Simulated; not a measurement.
A series of calculations on ZrS

## 1. Relaxation

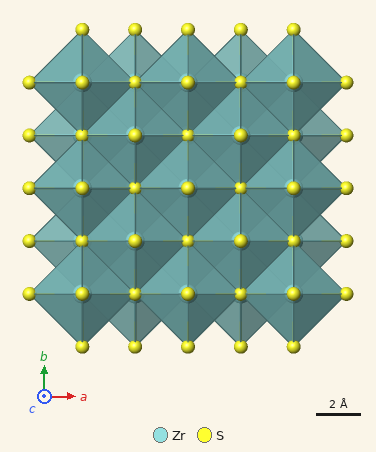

Starting structure of a crystal of ZrS (set up in Fm-3m). The picture is a polyhedral view of the conventional cell (4 times the calculation's cell), repeated 2 × 2 × 1 with one cell outlined, seen along the c axis. Lengths and directions refer to the drawn axes.

Case: relaxed at 60 GPa.

These are results of an electronic-structure code, DFT r2SCAN, scalar-relativistic, plane waves, PAW, not measurements.

The input:
```yaml
crystal:
  lattice:
    - [0.0, 2.4169619995, 2.4169619995]
    - [2.4169619995, 0.0, 2.4169619995]
    - [2.4169619995, 2.4169619995, 0.0]
  atoms:
    - { symbol: Zr, position: [0.0, 0.0, 0.0] }
    - { symbol: S, position: [0.5, 0.5, 0.5] }
basis:
  ecutwfc: 500
kpoints:
  mp_grid: { grid: [16, 16, 16] }
hamiltonian:
  xc: r2scan
scf:
  occupations: { method: gaussian, width: 0.1 }
output:
  forces: true
  stress: true
  eigenvalues: true
relax:
  adjacent_minimum: "off"
  f_tol: 0.008
  max_steps: 50
  cell: { stress_tol: 0.08, p_target: 60.0 }
```

Q: Predict the outcome.

A: After 3 accepted moves (4 points after the start) the energy has risen by 0.163 eV per cell of the calculation. With the target pressure of 60 GPa, the enthalpy E + pV changes by −8.5 meV per cell of the calculation. All forces vanish by symmetry, so only the cell relaxes. The pressure goes from 54.13 to 60.00 GPa. The SCF was repeated once at an unchanged geometry on a basis and grid sized afresh for the cell, which shifted the energy by 0.2 meV per cell of the calculation at most. The atoms keep their places relative to the cell (all moves are under 0.005 Å). Cell: a = b = c 4.834 → 4.808 Å (−0.5 %). Volume −1.6 %. Some distances before and after: Zr1–Zr1 3.418 → 3.399 Å, Zr1–S2 2.417 → 2.404 Å. The space group stays Fm-3m (No. 225).

## 2. Relaxation

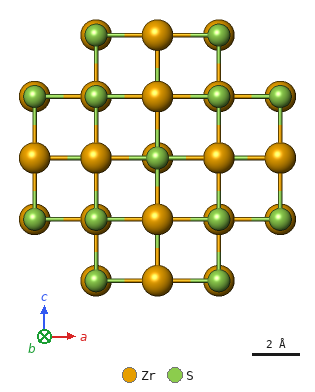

Starting structure of a crystal of ZrS (set up in Fm-3m). Style: ball-and-stick. Shown: the conventional cell (4 times the calculation's cell), along the b axis. Lengths and directions refer to the drawn axes.

Computed with DFT r2SCAN, scalar-relativistic, plane waves, PAW.

Input
```yaml
crystal:
  lattice:
    - [0.0, 2.625, 2.625]
    - [2.625, 0.0, 2.625]
    - [2.625, 2.625, 0.0]
  atoms:
    - { symbol: Zr, position: [0.0, 0.0, 0.0] }
    - { symbol: S, position: [0.5, 0.5, 0.5] }
basis:
  ecutwfc: 500
kpoints:
  mp_grid: { grid: [14, 14, 14] }
hamiltonian:
  xc: r2scan
scf:
  occupations: { method: gaussian, width: 0.1 }
output:
  forces: true
  stress: true
  eigenvalues: true
relax:
  adjacent_minimum: "off"
  f_tol: 0.005
  max_steps: 80
  cell: { stress_tol: 0.05 }
```

### Where does the relaxation end?

The energy falls by 1.6 meV per atom in 2 accepted moves (3 points after the start). All forces vanish by symmetry, so only the cell relaxes. Pressure: −1.98 GPa at the start and −0.04 GPa at the end. At 1 point the geometry stayed and the basis and grid were re-selected for the new cell (energy shift of 0.1 meV per atom at most each time). No atom moves by more than 0.005 Å relative to the cell. The drawn cell changes as follows: a = b = c 5.250 → 5.225 Å (−0.5 %); the volume changes by −1.4 %. Near-neighbour distances that change, for instance: Zr1–S2 2.625 → 2.612 Å. The space group stays Fm-3m (No. 225). The run took of the order of 26 core-seconds on a shared host.

Step by step:

```tsv
step	E − E(0), meV/atom	pressure, GPa	volume, Å³/atom	note
0	0.00	-1.98	18.088	
1	-1.07	1.39	17.654	
2	-1.74	-0.03	17.830	
3	-1.65	-0.04	17.830	same geometry, new basis
```

## 3. Series

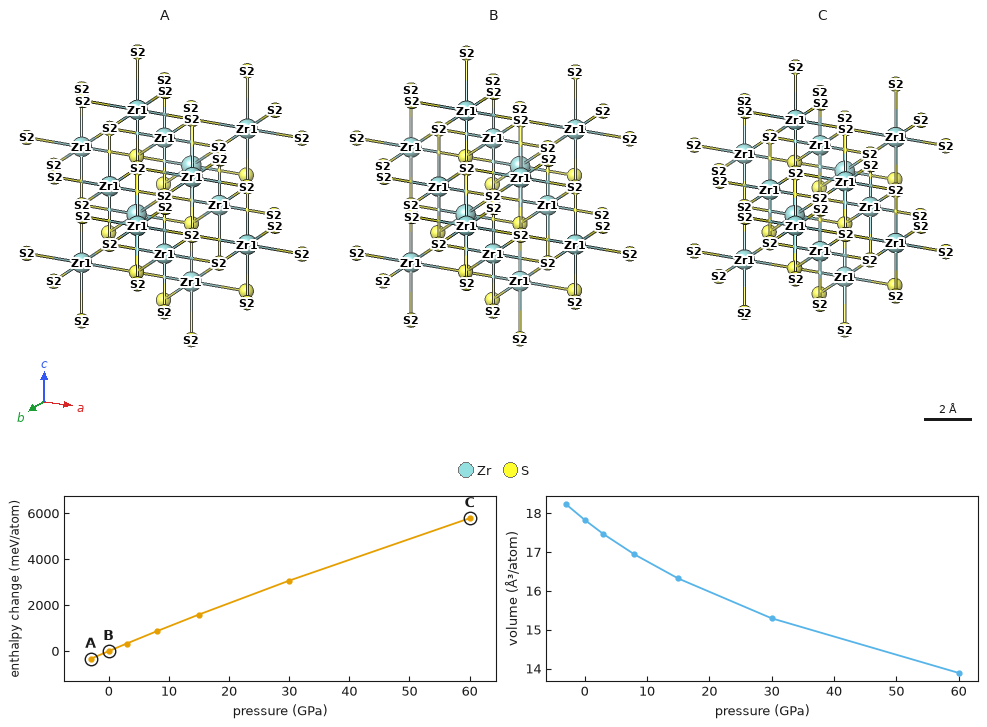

Members of a series of calculations on solid ZrS (set up in Fm-3m), marked on the first curve. The picture is a ball-and-stick view of the conventional cell (4 times the calculation's cell), seen from a free direction. Lengths and directions refer to the drawn axes.

These are results of an electronic-structure code, DFT r2SCAN, scalar-relativistic, plane waves, PAW, not measurements. (plane-wave cutoff 500 eV; occupations gaussian; smearing width 0.1 eV; no spin polarisation) The k-mesh is chosen for each cell (14×14×14, 16×16×16).

### Describe the series.

The structure is relaxed at several pressures. A (pressure −3.0 GPa): enthalpy change −337 meV/atom, volume 18.23 Å³ per atom. B (pressure 0.0 GPa): enthalpy change 0.0 meV/atom, volume 17.83 Å³ per atom. C (pressure 60.0 GPa): enthalpy change 5789 meV/atom, volume 13.89 Å³ per atom. The rest compares A with C. The drawn cell changes as follows: a = b = c 5.264 → 4.808 Å (−8.7 %); the volume changes by −23.8 %. Near-neighbour distances before and after: S–Zr 2.632 → 2.404 Å.
